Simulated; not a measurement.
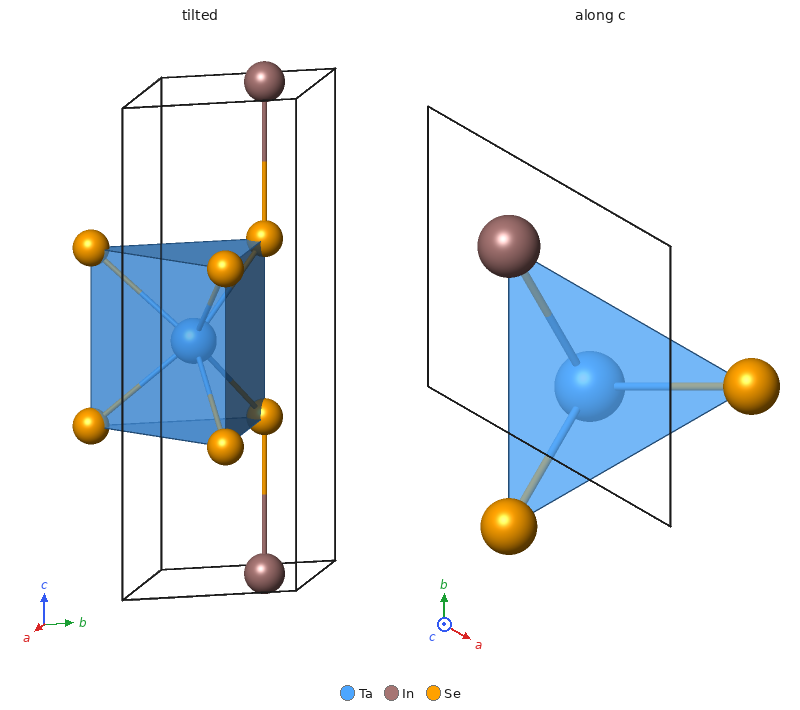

Crystal structure, polyhedral style, seen slightly off an axis and along the c axis. The edges of the conventional unit cell are marked. Some atoms of the next cells are drawn as well.

TaInSe₂, space group P-6m2 (No. 187), a = 3.391 Å, b = 3.391 Å, c = 9.301 Å, α = 90.00°, β = 90.00°, γ = 120.00°. The starting point was a structure listed in the Materials Project. Earlier steps of the study may have refined or changed the cell and positions. It went into a calculation with the program.

This one geometry was computed with an electronic-structure code (DFT, plane waves, PAW) at four levels of theory: LDA, PBE+D3(BJ), r2SCAN and PBE+D3(BJ) with spin-orbit coupling.

Which level gives the highest pressure at this volume, and what does that say about its equilibrium volume?

Answer. Highest: r2SCAN (1.2 GPa), which points to the largest equilibrium volume. Lowest, with the smallest volume: LDA (-3.1 GPa). Levels within 0.5 GPa of each other can't be told apart.

How does the band gap change with the level of theory?

Answer. All levels give a metal.

Collect the results in a table.

Answer.
| level | cutoff (eV) | k-mesh of the run's cell | gap (eV) | pressure (GPa) |
| --- | --- | --- | --- | --- |
| LDA | 420 | 15×15×6 | metal | -3.1 |
| PBE+D3(BJ) | 420 | 15×15×6 | metal | 0.0 |
| r2SCAN | 500 | 15×15×6 | metal | 1.2 |
| PBE+D3(BJ) with spin-orbit coupling | 420 | 15×15×6 | metal | -0.1 |

Gaps are taken on the k-mesh, the band path or extra points of each run.

Wall time of the runs with 4 atoms in the input: PBE+D3(BJ) single point, 2.2 min; LDA single point, 2.7 min; r2SCAN single point, 4.2 min; PBE+D3(BJ) single point with spin-orbit coupling, 6.4 min. They ran on one thread of Arm Neoverse V2. Launch command: `dft run input.yaml --threads 1 --pin off --max-ram 2560MiB --backend cpu --events-out ev --progress --plain --runs-dir out`. Each time covers all that its run computed. The hosts were shared, and the program was a development build.
